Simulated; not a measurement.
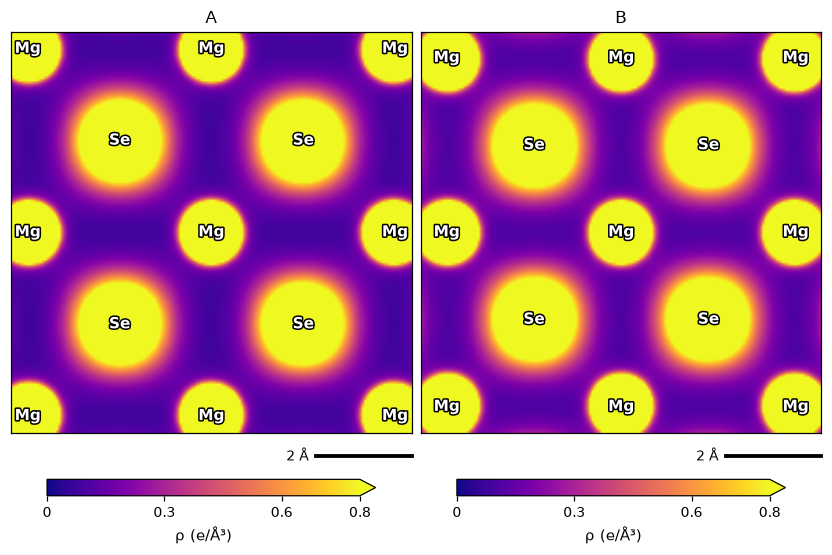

MgSe. The valence charge density (pseudo) of two cells that differ in size and shape, on the (110) plane of each (indices in the axes of the calculation cell), at one length scale and on one colour scale; one has 17.4 and the other 19.7 Å³ an atom.

Method: DFT PBE, scalar-relativistic, plane waves, PAW.

**Which panel shows the smaller cell, and what does the compression change?**

Panel B is the smaller cell, by 12 % in volume. From the larger cell to the smaller, Mg–Se goes from 2.73 to 2.59 Å, and the density at its midpoint from 0.26 to 0.31 e/Å³; the pressure goes from 4.0 to 16 GPa; the Kohn–Sham gap goes from 1.7 eV to 2.1 eV.

Time and hardware: of two timed runs behind this (PBE single point; inputs of 2 atoms), the shorter took 1.4 s of wall time and the longer 2.9 s, on one thread of Arm Neoverse V1. The hosts were shared, and the program was a development build.
